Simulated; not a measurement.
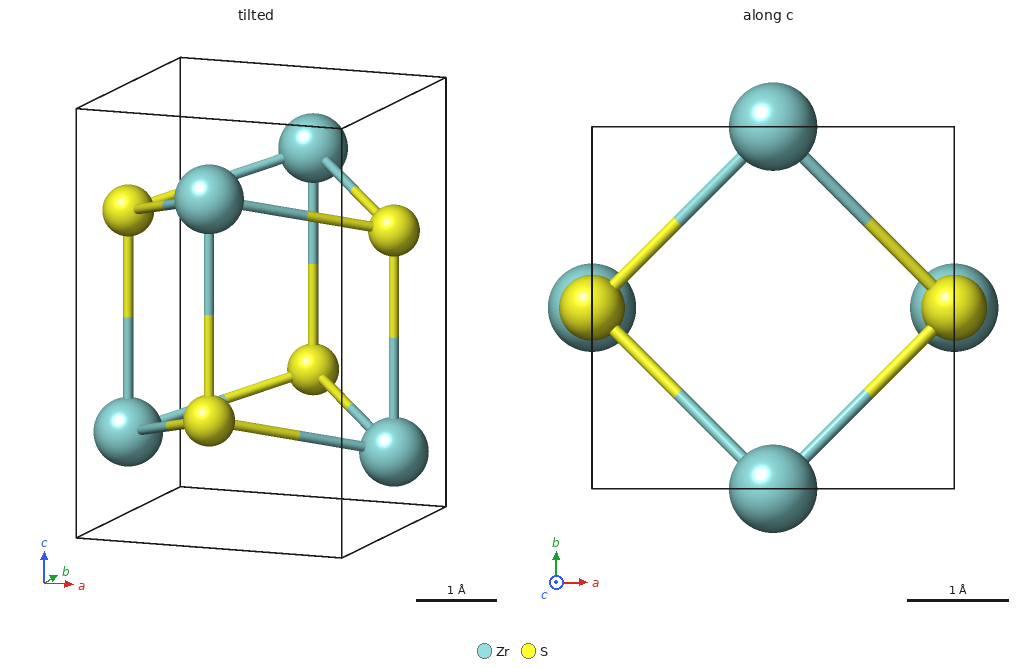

A ball-and-stick rendering, viewed slightly off an axis and along the c axis. Thin lines show the conventional unit cell, with boundary atoms drawn in all their periodic places.

ZrS, space group P4/nmm (No. 129), a = 3.607 Å, b = 3.607 Å, c = 5.530 Å, α = 90.00°, β = 90.00°, γ = 90.00°. Provenance: a structure as deposited in the Crystallography Open Database. Earlier steps of the study may have refined or changed the cell and positions. A calculation with the program used it as input.

This one geometry was computed with an electronic-structure code (DFT, plane waves, PAW) at four levels of theory: PBE, r2SCAN, PBEsol and PBE with spin-orbit coupling.

> Which level gives the highest pressure at this volume, and what does that say about its equilibrium volume?

Highest: PBE (0.0 GPa), r2SCAN (-0.1 GPa) and PBE with spin-orbit coupling (0.0 GPa), which points to the largest equilibrium volume. Lowest, with the smallest volume: PBEsol (-4.9 GPa). Levels within 0.5 GPa of each other can't be told apart.

> How does the band gap change with the level of theory?

All levels give a metal.

> Collect the results in a table.

| level | cutoff (eV) | k-mesh of the run's cell | gap (eV) | pressure (GPa) |
| --- | --- | --- | --- | --- |
| PBE | 420 | 12×12×8 | metal | 0.0 |
| r2SCAN | 500 | 12×12×8 | metal | -0.1 |
| PBEsol | 420 | 12×12×8 | metal | -4.9 |
| PBE with spin-orbit coupling | 420 | 12×12×8 | metal | 0.0 |

Gaps are taken on the k-mesh, the band path or extra points of each run.

Wall time of the runs with 4 atoms in the input: PBEsol single point, 51 s; PBE single point, 52 s; r2SCAN single point, 1.7 min; PBE single point with spin-orbit coupling, 2.4 min. They ran on one thread (processor not recorded). Each time covers all that its run computed. The program was a development build.
